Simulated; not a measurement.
System: NaNiO$_{2}$, space group R-3m, 4 atoms in the primitive cell.

```cif
data_structure
_symmetry_space_group_name_H-M 'P 1'
_symmetry_Int_Tables_number 1
_cell_length_a 5.4452
_cell_length_b 5.4452
_cell_length_c 5.4452
_cell_angle_alpha 31.381
_cell_angle_beta 31.381
_cell_angle_gamma 31.381
_cell_volume 38.86
loop_
_atom_site_label
_atom_site_type_symbol
_atom_site_fract_x
_atom_site_fract_y
_atom_site_fract_z
_atom_site_occupancy
Ni1 Ni 0.00000 0.00000 0.00000 1
Na1 Na 0.50000 0.50000 0.50000 1
O1 O 0.73103 0.73103 0.73103 1
O2 O 0.26897 0.26897 0.26897 1
```

Method: r2SCAN, all-electron LAPW, collinear spin, ferromagnetic start, no spin-orbit coupling, 10×10×10 k mesh, Fermi-Dirac smearing of 0.05 eV.

Predict the main features of the band structure. The path is Γ–L–B1.

A half-metal: spin-up bands cross the Fermi level, while the spin-down bands leave a gap of 2.72 eV along the path around it. The cell's moment is 1.0 μB, a whole number as a half-metal requires. Bands cross the Fermi level on every line of the path. At B1 the nearest levels lie 0.07 eV below and 2.00 eV above the Fermi level.

The run ends ferromagnetic, with 1.00 μB a cell. A cell with one magnetic atom can't hold antiferromagnetic order, which such compounds often take. Semilocal functionals often make such compounds metallic where correlation or magnetic order opens a gap, which also shifts bond lengths. Most measured crystals of this composition in the Crystallography Open Database have another space group (No. 12). Bands are joined in order of energy, so crossings between the computed points show as kinks or gaps. In reduced coordinates of the cell that was run, L is (0.5, 0, 0) and B1 is (0.5, 0.185, −0.185).

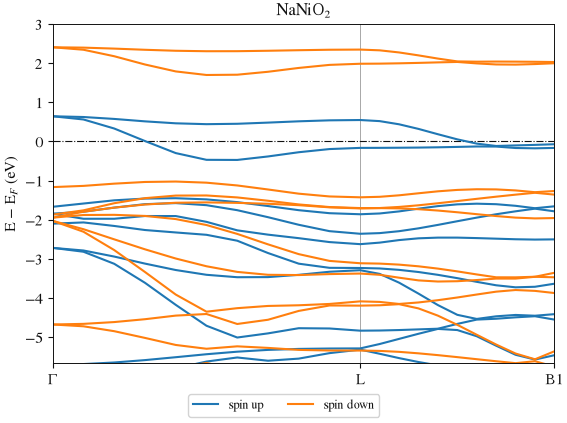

Band structure. Energies are counted from the Fermi level.

Cost: the r2SCAN band structure behind this (4 atoms in its input) needed 48 s (wall time) on 4 threads of Arm Neoverse V2, with a peak memory of 1.2 GiB. The command was `dft run input.yaml --threads 4 --pin off --max-ram 12288MiB --backend cpu --events-out ev --progress --plain --runs-dir out`. The host was shared, so the time is rough. The program was a development build.
